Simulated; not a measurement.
## Molecular dynamics of K3ScV2O8 (part 1 of 2)

The run: molecular dynamics of K3ScV2O8 (P1, 14 atoms in the cell). Method and program: DFT PBEsol, scalar-relativistic, plane waves, PAW.

The structure derives from a Materials Project entry. The run did not end well. One setting was made poor on purpose. It belongs to a series of runs on one base structure; here: an input spoilt on purpose. Figures and captions count atoms from 1; the log counts them from 0 in places.

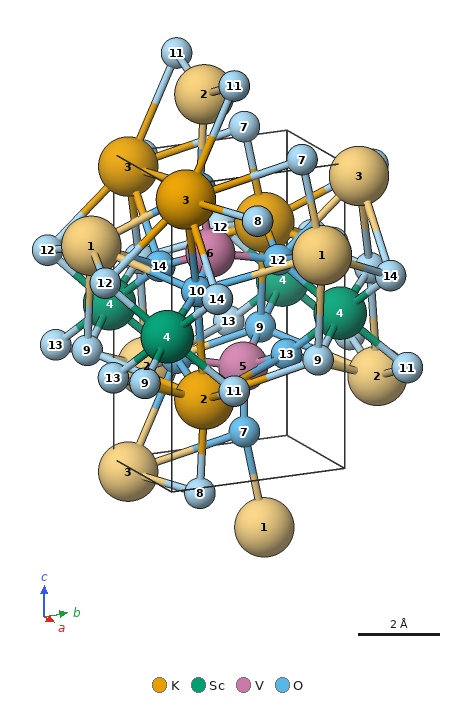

Figure 1. The input geometry (ball-and-stick view of the cell of the calculation, seen slightly off an axis; neighbours outside the cell are drawn fainter; atoms are numbered from 1 in the order of the input).

**The input**
```yaml
accuracy: low
crystal:
  lattice:
    - [5.950601, 0.0, 0.0]
    - [-2.9753, 5.153371, 0.0]
    - [0.0, 0.0, 7.636598]
  atoms:
    - { symbol: K, position: [0.34517549, 0.75419041, 0.75482576] }
    - { symbol: K, position: [0.7053918, 0.28757799, 0.24900822] }
    - { symbol: K, position: [0.011856, 0.07859328, -0.04648351] }
    - { symbol: Sc, position: [-0.01590485, -0.02012942, 0.50859454] }
    - { symbol: V, position: [0.34676417, 0.63191125, 0.29178598], spin: 1.5 }
    - { symbol: V, position: [0.64664293, 0.3417241, 0.7194718], spin: 1.5 }
    - { symbol: O, position: [0.34209191, 0.63965886, 0.07661894] }
    - { symbol: O, position: [0.6365609, 0.28473023, 0.93456642] }
    - { symbol: O, position: [0.1878716, 0.78364372, 0.39311922] }
    - { symbol: O, position: [0.81505657, 0.2075489, 0.62130418] }
    - { symbol: O, position: [0.16363385, 0.30753614, 0.32433135] }
    - { symbol: O, position: [0.78534577, 0.68870269, 0.68509662] }
    - { symbol: O, position: [0.66814242, 0.77450092, 0.3556744] }
    - { symbol: O, position: [0.31443058, 0.16004731, 0.65352045] }
magnetization:
  spin_polarized: true
basis:
  ecutwfc: 420.0
kpoints:
  mp_grid: { grid: [2, 2, 1] }
hamiltonian:
  xc: pbesol
scf:
  occupations: { method: fermi_dirac, width: 0.05 }
  lower_state_search: "off"
  max_iter: 83
md:
  timestep: 1
  n_steps: 25
  ensemble: nvt_langevin
  temperature: 30000.0
  initial_velocities: maxwell_boltzmann
  seed: 27677
  friction: 0.01
```

Hardware: 1 thread of Arm Neoverse V1, 24 GiB of memory available, shared host.

Command:
```bash
dft run input.yaml --threads 1 --pin off --max-ram 3072MiB --backend cpu --events-out ev --progress --plain --runs-dir out
```

**The program's output**
```
Warning: md: disabling space-group detection — thermal motion breaks the input geometry's symmetry, so no spatial operation reduces the k-mesh or symmetrises the density; time reversal is kept, so that k and −k are solved as one point where they differ and the mesh holds both, and exact exchange and, on two spinor components, a DFT+U term hold to it where the run has them: on two components no moment then forms, and a state that bears one, which a typed moment (crystal.atoms[].spin; refused beside efield: under a hybrid functional) reaches, can lie lower, under hf by electronvolts; crystal.symmetry.detect: false (a key that needs symmetry detection or time reversal refuses this as the deck is read) with time_reversal: false beside it drops time reversal too
Engine: dft, aarch64-unknown-linux-gnu
Pseudopotentials: kind: paw
Pseudopotential: K, paw, valence charge 9, recommended cutoff 420 eV (normal), K.paw
Pseudopotential: Sc, paw, valence charge 11, recommended cutoff 420 eV (normal), Sc.paw
Pseudopotential: V, paw, valence charge 13, recommended cutoff 420 eV (normal), V.paw
Pseudopotential: O, paw, valence charge 6, recommended cutoff 420 eV (normal), O.paw
Functional definition: PBEsol
  exchange = pbesol_x
  correlation = pbesol_c
Crystal: 14 atoms, lattice volume = 234.181 Å³
Basis set: ecut = 420 eV, 4561 PW (Γ), exchange–correlation on 80×80×108 points (8 copies of the dense FFT grid, shifted against one another)
Bands: 72, of which v1, the nominal top of the filled ones, is band 56 counted from 1 (55 counted from 0)
Symmetry: 1 space group operations
k-points: 4
Non-local potential: K, projectors of the file, l = 0: 3, l = 1: 2, l = 2: 2
Non-local potential: Sc, projectors of the file, l = 0: 3, l = 1: 2, l = 2: 3, l = 3: 1
Non-local potential: V, projectors of the file, l = 0: 3, l = 1: 2, l = 2: 3, l = 3: 1
Non-local potential: O, projectors of the file, l = 0: 2, l = 1: 2, l = 2: 1
PAW form: soft (Blöchl's): semilocal exchange-correlation on the pseudo side does not see the compensation charge
PAW frozen core: K, regenerated for the run's functional, and the local potential with it (the file was generated under x = pbe(κ = 0.804, μ = 0.2195149727645171), c = pbe(β = 0.06672455060314922))
PAW frozen core: Sc, regenerated for the run's functional, and the local potential with it (the file was generated under x = pbe(κ = 0.804, μ = 0.2195149727645171), c = pbe(β = 0.06672455060314922))
PAW frozen core: V, regenerated for the run's functional, and the local potential with it (the file was generated under x = pbe(κ = 0.804, μ = 0.2195149727645171), c = pbe(β = 0.06672455060314922))
PAW frozen core: O, regenerated for the run's functional, and the local potential with it (the file was generated under x = pbe(κ = 0.804, μ = 0.2195149727645171), c = pbe(β = 0.06672455060314922))
PAW one-centre angular grid: K, 110 points (default); XC on 64 Gauss nodes
PAW one-centre angular grid: Sc, 590 points (default); XC on 64 Gauss nodes
PAW one-centre angular grid: V, 590 points (default); XC on 64 Gauss nodes
PAW one-centre angular grid: O, 110 points (default); XC on 64 Gauss nodes
Initial density: superposition of atomic densities (chi_scale 0.1, normalization cell, long waves kept (reshape's long-wave potential 0.26 eV rms))
Starting moments: Σ|m| = 3 μB on 2 of 14 sites
Initial wavefunctions: pseudopotential atomic-orbital guess
Functional: x = pbesol(κ = 0.804, μ = 0.12345679012345678), c = pbesol(β = 0.046)
SCF iter   1: F=—  HF=-16932.747063 eV  |F-HF|=—  |Δ(HF+E_count)|=         —  Δρ=4.80e-2 (↑3.98e-2 ↓4.80e-2)  dr2=7.71e0  dr2_m=2.48e0  M=0.000 μB ∫|m|=1.328 μB  β_m=0.30  ethr=3.10e-3  ⟨swp⟩=7.1  Hψ=2162  notcnv=0  defer=2
preconditioner: auto → Resta (q_TF=auto, 2.413 Å⁻¹)  ε∞=4.4  [insulator: Δε(μ)=1.669 eV  Ē_g=11.932 eV  σ=0.050 eV  W_gap=1.00  n_scr=52 (ndim 8)  ℏωp=22.0 eV  f_vac=0.023  D(μ)=0.00/eV (n_scr^D=0)  ε∞_Penn≈4.4]
spin=Collinear: Resta preconditioning applied to the charge; magnetization (m = ρ↑ − ρ↓) channel mixes plain (no charge-response kernel on spin).
SCF iter   2: F=—  HF=-16931.875272 eV  |F-HF|=—  |Δ(HF+E_count)|=   8.72e-1  Δρ=3.52e-2 (↑3.52e-2 ↓2.76e-2)  dr2=3.21e0  dr2_m=1.52e0  M=0.000 μB ∫|m|=0.958 μB  β_m=0.30  ethr=3.10e-3  ⟨swp⟩=3.0  Hψ=1095  notcnv=0  defer=73
SCF iter   3: F=—  HF=-16931.567487 eV  |F-HF|=—  |Δ(HF+E_count)|=   3.08e-1  Δρ=2.42e-2 (↑2.10e-2 ↓2.42e-2)  dr2=1.49e0  dr2_m=8.23e-1  M=0.000 μB ∫|m|=0.825 μB  β_m=0.30  ethr=2.86e-3  ⟨swp⟩=2.2  Hψ=638  notcnv=0  defer=73
SCF iter   4: F=—  HF=-16931.347060 eV  |F-HF|=—  |Δ(HF+E_count)|=   2.20e-1  Δρ=1.56e-2 (↑1.56e-2 ↓1.56e-2)  dr2=1.88e-1  dr2_m=4.79e-1  M=0.000 μB ∫|m|=0.658 μB  β_m=0.30  ethr=1.33e-3  ⟨swp⟩=2.0  Hψ=934  notcnv=0  defer=73
SCF iter   5: F=—  HF=-16931.413725 eV  |F-HF|=—  |Δ(HF+E_count)|=   6.67e-2  Δρ=1.19e-2 (↑1.16e-2 ↓1.19e-2)  dr2=6.98e-2  dr2_m=2.78e-1  M=0.000 μB ∫|m|=0.537 μB  β_m=0.30  ethr=1.68e-4  ⟨swp⟩=2.8  Hψ=880  notcnv=0  defer=73
SCF iter   6: F=—  HF=-16931.464927 eV  |F-HF|=—  |Δ(HF+E_count)|=   5.12e-2  Δρ=9.01e-3 (↑9.01e-3 ↓8.63e-3)  dr2=1.45e-2  dr2_m=1.64e-1  M=0.000 μB ∫|m|=0.436 μB  β_m=0.30  ethr=6.23e-5  ⟨swp⟩=2.4  Hψ=793  notcnv=0  defer=73
SCF iter   7: F=—  HF=-16931.491941 eV  |F-HF|=—  |Δ(HF+E_count)|=   2.70e-2  Δρ=6.81e-3 (↑6.81e-3 ↓6.70e-3)  dr2=4.14e-3  dr2_m=9.70e-2  M=0.000 μB ∫|m|=0.356 μB  β_m=0.30  ethr=1.30e-5  ⟨swp⟩=2.9  Hψ=970  notcnv=0  defer=70
SCF iter   8: F=—  HF=-16931.508065 eV  |F-HF|=—  |Δ(HF+E_count)|=   1.61e-2  Δρ=5.26e-3 (↑5.18e-3 ↓5.26e-3)  dr2=1.15e-3  dr2_m=5.81e-2  M=0.000 μB ∫|m|=0.291 μB  β_m=0.30  ethr=3.70e-6  ⟨swp⟩=2.1  Hψ=804  notcnv=0  defer=70
Mixer restart at iter 8: flushing history
spin-set hold released at iteration 8 (site moments contracting): the magnetisation degrees of freedom join the quasi-Newton model from the next iteration; the mixer history was flushed
SCF iter   9: F=—  HF=-16931.515942 eV  |F-HF|=—  |Δ(HF+E_count)|=   7.88e-3  Δρ=4.08e-3 (↑4.08e-3 ↓4.05e-3)  dr2=7.22e-4  dr2_m=3.53e-2  M=0.000 μB ∫|m|=0.238 μB  β_m=0.63  ethr=1.03e-6  ⟨swp⟩=2.0  Hψ=643  notcnv=0  defer=70
SCF iter  10: F=—  HF=-16931.529461 eV  |F-HF|=—  |Δ(HF+E_count)|=   1.35e-2  Δρ=8.20e-4 (↑2.67e-4 ↓8.20e-4)  dr2=1.59e-3  dr2_m=5.00e-4  M=0.000 μB ∫|m|=0.046 μB  β_m=0.69  ethr=6.45e-7  ⟨swp⟩=2.9  Hψ=1016  notcnv=0  defer=70
SCF iter  11: F=—  HF=-16931.529780 eV  |F-HF|=—  |Δ(HF+E_count)|=   3.20e-4  Δρ=6.42e-4 (↑6.42e-4 ↓3.07e-4)  dr2=1.99e-3  dr2_m=1.61e-4  M=-0.000 μB ∫|m|=0.025 μB  β_m=0.62  ethr=6.45e-7  ⟨swp⟩=2.0  Hψ=981  notcnv=0  defer=70
SCF iter  12: F=—  HF=-16931.529642 eV  |F-HF|=—  |Δ(HF+E_count)|=   1.38e-4  Δρ=2.12e-4 (↑2.12e-4 ↓1.46e-4)  dr2=1.38e-4  dr2_m=4.65e-5  M=-0.000 μB ∫|m|=0.014 μB  β_m=0.81  ethr=6.45e-7  ⟨swp⟩=2.0  Hψ=701  notcnv=0  defer=70
SCF iter  13: F=—  HF=-16931.529716 eV  |F-HF|=—  |Δ(HF+E_count)|=   7.44e-5  Δρ=2.26e-4 (↑2.26e-4 ↓1.91e-4)  dr2=4.52e-4  dr2_m=4.97e-6  M=0.000 μB ∫|m|=0.005 μB  β_m=0.56  ethr=1.23e-7  ⟨swp⟩=2.0  Hψ=925  notcnv=0  defer=70  recentre
SCF iter  14: F=—  HF=-16931.529669 eV  |F-HF|=—  |Δ(HF+E_count)|=   4.70e-5  Δρ=3.85e-5 (↑3.45e-5 ↓3.85e-5)  dr2=1.18e-5  dr2_m=7.40e-7  M=0.000 μB ∫|m|=0.002 μB  β_m=0.47  ethr=1.23e-7  ⟨swp⟩=2.0  Hψ=824  notcnv=0  defer=70
SCF iter  15: F=—  HF=-16931.529513 eV  |F-HF|=—  |Δ(HF+E_count)|=   1.56e-4  Δρ=1.06e-5 (↑8.94e-6 ↓1.06e-5)  dr2=1.03e-6  dr2_m=1.08e-7  M=0.000 μB ∫|m|=0.000 μB  β_m=0.67  ethr=1.06e-8  ⟨swp⟩=2.1  Hψ=972  notcnv=0  defer=70
SCF iter  16: F=—  HF=-16931.529515 eV  |F-HF|=—  |Δ(HF+E_count)|=   1.39e-6  Δρ=5.57e-6 (↑5.57e-6 ↓4.55e-6)  dr2=3.49e-7  dr2_m=1.36e-8  M=0.000 μB ∫|m|=0.000 μB  β_m=0.73  ethr=9.18e-10  ⟨swp⟩=2.0  Hψ=765  notcnv=0  defer=70
iter 17 did not close the SCF: its close was put off for a magnetic moment that had not settled (scf_convergence_deferred on its scf_iter line)
SCF iter  17: F=-16931.529515 eV  HF=-16931.529515 eV  |F-HF|=3.10e-8  |Δ(HF+E_count)|=   4.70e-7  Δρ=3.54e-6 (↑3.54e-6 ↓3.53e-6)  dr2=9.35e-8  dr2_m=3.42e-9  M=0.000 μB ∫|m|=0.000 μB  β_m=0.68  ethr=8.93e-11  ⟨swp⟩=2.0  Hψ=1873  notcnv=0
iter 18 did not close the SCF: its close was put off for a magnetic moment that had not settled (scf_convergence_deferred on its scf_iter line)
SCF iter  18: F=-16931.529515 eV  HF=-16931.529515 eV  |F-HF|=7.77e-9  |Δ(HF+E_count)|=   1.85e-8  Δρ=2.24e-6 (↑1.88e-6 ↓2.24e-6)  dr2=2.98e-8  dr2_m=2.21e-9  M=0.000 μB ∫|m|=0.000 μB  β_m=0.67  ethr=8.35e-11  ⟨swp⟩=1.9  Hψ=1442  notcnv=0
iter 19 did not close the SCF: its close was put off for a magnetic moment that had not settled (scf_convergence_deferred on its scf_iter line)
SCF iter  19: F=-16931.529515 eV  HF=-16931.529515 eV  |F-HF|=2.74e-9  |Δ(HF+E_count)|=   7.16e-9  Δρ=9.35e-7 (↑9.35e-7 ↓6.24e-7)  dr2=3.59e-9  dr2_m=6.76e-10  M=0.000 μB ∫|m|=0.000 μB  β_m=0.74  ethr=2.66e-11  ⟨swp⟩=1.0  Hψ=1401  notcnv=0
SCF iter  20: F=-16931.529515 eV  HF=-16931.529515 eV  |F-HF|=1.27e-10  |Δ(HF+E_count)|=   4.14e-9  Δρ=3.40e-7 (↑3.40e-7 ↓2.89e-7)  dr2=7.01e-10  dr2_m=9.04e-11  M=0.000 μB ∫|m|=0.000 μB  ethr=3.21e-12  ⟨swp⟩=1.0  Hψ=1415  notcnv=0
[...]
WARN: the starting moments were not kept: the SCF closed with an absolute magnetisation of 1.4e-5 μB, where they sum to 3 μB in size (2 sites). That is at most 0.1 of that sum. Measured as dr2_m measures the in/out step, that magnetisation stands 2.3e-11 eV from none, at or under the dr2_threshold of 1.0e-7 eV: it is no larger than a step whose dr2_m would equal this threshold. The system may hold no moment; this SCF shows only that its start led to no more than that. To try another start: raise the starting moments (crystal.atoms[].spin, magnetization.per_species, magnetization.initial_magnetization, or on a non-collinear deck that types none of these the spinor_matrix: blocks that start its atoms; where the total moment is fixed, keep their sum and leave initial_magnetization as it is; typed ones take the place of any that the run laid by itself, positive ones on a crystal's lanthanoids without a Hubbard term where scf.initial_density.shell_occupations: [] is typed) or, if the notice of its spin-set hold's release reads "site moments contracting" or "site moments show no strong build", lengthen the hold (scf.mixing.spin_hold: { on: { confirm: 4 } }). Each may lead to a state that holds a moment. A second SCF, from the converged charge density, with the starting moments and any scf.initial_density.shell_occupations laid on it anew, would have followed, and was not run: the deck does not ask for one (magnetization.retry_lost_moments is false, the default). To let it run, set magnetization.retry_lost_moments: true and run the deck again, where that key's refused combinations let it; where memory then withholds it, that run's warning says so.
  greatest PAW one-centre occupation: 1.000 electrons in one spin orbital (limit 2), on the V atom at site 4 (counted from 0), in its partial waves of l = 0
md step     0: t =     0.00 fs  T = 27857.1 K  F+E_penalty+E_count = -16931.52951532 eV  E_kin = 50.411400 eV  (20 SCF iters)
Initial density: handed on by an earlier stage of this run
Starting moments: Σ|m| = 3 μB on 2 of 14 sites; this step starts from the density that it was given
Initial wavefunctions: those handed on with the density
preconditioner: auto → Resta (q_TF=auto, 2.413 Å⁻¹)  ε∞=4.6  [insulator: Δε(μ)=2.629 eV  Ē_g=11.652 eV  σ=0.050 eV  W_gap=1.00  n_scr=52 (ndim 8)  ℏωp=22.0 eV  f_vac=0.136  D(μ)=0.00/eV (n_scr^D=0)  ε∞_Penn≈4.6]
spin=Collinear: Resta preconditioning applied to the charge; magnetization (m = ρ↑ − ρ↓) channel mixes plain (no charge-response kernel on spin).
the starting moments were not kept: the SCF closed with an absolute magnetisation of 3.2e-6 μB, where they sum to 3 μB in size (2 sites). That is at most 0.1 of that sum. Measured as dr2_m measures the in/out step, that magnetisation stands 1.8e-12 eV from none, at or under the dr2_threshold of 1.0e-7 eV: it is no larger than a step whose dr2_m would equal this threshold.
  greatest PAW one-centre occupation: 1.000 electrons in one spin orbital (limit 2), on the V atom at site 5 (counted from 0), in its partial waves of l = 0
md step     1: t =     1.00 fs  T = 26388.2 K  F+E_penalty+E_count = -16931.23216898 eV  E_kin = 47.753101 eV  (13 SCF iters)
[... from here on the SCF iterations and repeated set-up lines of each step are left out, up to the last step ...]
md step     2: t =     2.00 fs  T = 24395.4 K  F+E_penalty+E_count = -16930.38546100 eV  E_kin = 44.146863 eV  (15 SCF iters)
md step     3: t =     3.00 fs  T = 22730.7 K  F+E_penalty+E_count = -16929.15893687 eV  E_kin = 41.134367 eV  (15 SCF iters)
md step     4: t =     4.00 fs  T = 21762.0 K  F+E_penalty+E_count = -16927.71510650 eV  E_kin = 39.381406 eV  (15 SCF iters)
md step     5: t =     5.00 fs  T = 21597.2 K  F+E_penalty+E_count = -16926.12316997 eV  E_kin = 39.083097 eV  (15 SCF iters)
md step     6: t =     6.00 fs  T = 21301.5 K  F+E_penalty+E_count = -16924.35999480 eV  E_kin = 38.548133 eV  (15 SCF iters)
md step     7: t =     7.00 fs  T = 20491.2 K  F+E_penalty+E_count = -16922.56579134 eV  E_kin = 37.081693 eV  (14 SCF iters)
md step     8: t =     8.00 fs  T = 20842.9 K  F+E_penalty+E_count = -16920.81140920 eV  E_kin = 37.718091 eV  (15 SCF iters)
md step     9: t =     9.00 fs  T = 20636.2 K  F+E_penalty+E_count = -16919.14205580 eV  E_kin = 37.344127 eV  (16 SCF iters)
md step    10: t =    10.00 fs  T = 20437.3 K  F+E_penalty+E_count = -16917.54012867 eV  E_kin = 36.984107 eV  (30 SCF iters)
md step    11: t =    11.00 fs  T = 19717.7 K  F+E_penalty+E_count = -16915.94921787 eV  E_kin = 35.681968 eV  (30 SCF iters)
md step    12: t =    12.00 fs  T = 16902.5 K  F+E_penalty+E_count = -16914.68103970 eV  E_kin = 30.587441 eV  (28 SCF iters)
preconditioner: auto → Resta (q_TF=auto, 2.413 Å⁻¹)  ε∞=4.9  [insulator: Δε(μ)=0.346 eV  Ē_g=11.129 eV  σ=0.050 eV  W_gap=0.94  n_scr=52 (ndim 8)  ℏωp=22.0 eV  f_vac=0.160  D(μ)=1.58/eV (n_scr^D=2)  ε∞_Penn≈4.9]
spin=Collinear: Resta preconditioning applied to the charge; magnetization (m = ρ↑ − ρ↓) channel mixes plain (no charge-response kernel on spin).
the starting moments were not kept: the SCF closed with an absolute magnetisation of 1.0e-4 μB, where they sum to 3 μB in size (2 sites). That is at most 0.1 of that sum. Measured as dr2_m measures the in/out step, that magnetisation stands 3.9e-9 eV from none, at or under the dr2_threshold of 1.0e-7 eV: it is no larger than a step whose dr2_m would equal this threshold.
The SCF converged. Along the directions that its mixing steps explored, a Ritz value of the dielectric operator 1 − χ₀K read negative at each of the last 4 readings (its real part and the size of its imaginary part sum to between -0.29 and -0.28).
md step    13: t =    13.00 fs  T = 17197.5 K  F+E_penalty+E_count = -16913.93876423 eV  E_kin = 31.121342 eV  (31 SCF iters)
preconditioner: auto → Resta (q_TF=auto, 2.413 Å⁻¹)  ε∞=4.9  [insulator: Δε(μ)=0.321 eV  Ē_g=11.085 eV  σ=0.050 eV  W_gap=0.92  n_scr=52 (ndim 8)  ℏωp=22.0 eV  f_vac=0.163  D(μ)=1.86/eV (n_scr^D=2)  ε∞_Penn≈4.9]
spin=Collinear: Resta preconditioning applied to the charge; magnetization (m = ρ↑ − ρ↓) channel mixes plain (no charge-response kernel on spin).
[...]
SCF iter  16: F=—  HF=-16913.518673 eV  |F-HF|=—  |Δ(HF+E_count)|=   2.86e-7  Δρ=2.00e-5 (↑1.51e-5 ↓2.00e-5)  dr2=1.72e-6  dr2_m=3.69e-7  M=0.000 μB ∫|m|=0.004 μB  β_m=0.68  ethr=6.62e-10  ⟨swp⟩=2.0  Hψ=829  notcnv=0  defer=42
SCF iter  17: F=—  HF=-16913.518674 eV  |F-HF|=—  |Δ(HF+E_count)|=   1.08e-6  Δρ=2.97e-5 (↑2.15e-5 ↓2.97e-5)  dr2=1.10e-6  dr2_m=1.25e-6  M=0.001 μB ∫|m|=0.008 μB  β_m=0.84  ethr=6.62e-10  ⟨swp⟩=2.0  Hψ=958  notcnv=0  defer=42
SCF iter  18: F=—  HF=-16913.518674 eV  |F-HF|=—  |Δ(HF+E_count)|=   5.38e-7  Δρ=2.12e-5 (↑2.00e-5 ↓2.12e-5)  dr2=1.90e-7  dr2_m=8.76e-7  M=0.001 μB ∫|m|=0.007 μB  β_m=0.92  ethr=6.62e-10  ⟨swp⟩=2.0  Hψ=626  notcnv=0  defer=42
SCF iter  19: F=—  HF=-16913.518673 eV  |F-HF|=—  |Δ(HF+E_count)|=   4.03e-7  Δρ=1.73e-5 (↑1.73e-5 ↓1.57e-5)  dr2=8.03e-8  dr2_m=5.71e-7  M=0.000 μB ∫|m|=0.005 μB  β_m=0.96  ethr=8.93e-11  ⟨swp⟩=4.0  Hψ=1536  notcnv=0
SCF iter  20: F=—  HF=-16913.518673 eV  |F-HF|=—  |Δ(HF+E_count)|=   6.97e-8  Δρ=1.68e-5 (↑1.68e-5 ↓1.47e-5)  dr2=8.03e-8  dr2_m=5.19e-7  M=0.000 μB ∫|m|=0.005 μB  β_m=0.98  ethr=7.17e-11  ⟨swp⟩=3.0  Hψ=1457  notcnv=0
SCF iter  21: F=—  HF=-16913.518673 eV  |F-HF|=—  |Δ(HF+E_count)|=   3.88e-7  Δρ=1.16e-5 (↑1.16e-5 ↓9.67e-6)  dr2=1.12e-7  dr2_m=2.26e-7  M=0.000 μB ∫|m|=0.003 μB  β_m=0.99  ethr=7.17e-11  ⟨swp⟩=4.0  Hψ=1617  notcnv=0
SCF iter  22: F=—  HF=-16913.518673 eV  |F-HF|=—  |Δ(HF+E_count)|=   2.86e-8  Δρ=1.02e-5 (↑1.02e-5 ↓9.56e-6)  dr2=3.94e-8  dr2_m=2.02e-7  M=0.000 μB ∫|m|=0.003 μB  β_m=0.99  ethr=7.17e-11  ⟨swp⟩=1.6  Hψ=1451  notcnv=0
iter 23 did not close the SCF: its close was put off for a magnetic moment that had not settled (scf_convergence_deferred on its scf_iter line)
SCF iter  23: F=-16913.518673 eV  HF=-16913.518673 eV  |F-HF|=1.52e-8  |Δ(HF+E_count)|=   2.33e-7  Δρ=3.32e-6 (↑2.03e-6 ↓3.32e-6)  dr2=3.23e-8  dr2_m=1.01e-8  M=0.000 μB ∫|m|=0.001 μB  β_m=1.00  ethr=3.52e-11  ⟨swp⟩=4.0  Hψ=1661  notcnv=0
SCF iter  24: F=—  HF=-16913.518673 eV  |F-HF|=—  |Δ(HF+E_count)|=   3.49e-8  Δρ=8.88e-6 (↑8.88e-6 ↓5.27e-6)  dr2=6.55e-7  dr2_m=8.90e-9  M=0.000 μB ∫|m|=0.001 μB  β_m=0.68  ethr=2.89e-11  ⟨swp⟩=2.0  Hψ=954  notcnv=0  defer=62  recentre
iter 25 did not close the SCF: its close was put off for a magnetic moment that had not settled (scf_convergence_deferred on its scf_iter line)
SCF iter  25: F=-16913.518673 eV  HF=-16913.518673 eV  |F-HF|=4.84e-9  |Δ(HF+E_count)|=   4.24e-8  Δρ=1.06e-6 (↑1.06e-6 ↓5.70e-7)  dr2=7.78e-9  dr2_m=3.34e-10  M=0.000 μB ∫|m|=0.001 μB  β_m=0.65  ethr=2.89e-11  ⟨swp⟩=1.5  Hψ=1587  notcnv=0
iter 26 did not close the SCF: its close was put off for a magnetic moment that had not settled (scf_convergence_deferred on its scf_iter line)
SCF iter  26: F=-16913.518673 eV  HF=-16913.518673 eV  |F-HF|=6.33e-9  |Δ(HF+E_count)|=  8.04e-10  Δρ=1.07e-6 (↑5.87e-7 ↓1.07e-6)  dr2=8.17e-9  dr2_m=2.40e-10  M=-0.000 μB ∫|m|=0.001 μB  β_m=0.55  ethr=6.95e-12  ⟨swp⟩=1.2  Hψ=1293  notcnv=0
```

The PBEsol dynamics run behind this (14 atoms in its input) was stopped at its time limit after 4 min of wall time on one thread of Arm Neoverse V1. The machine was shared, and the program was a development build.
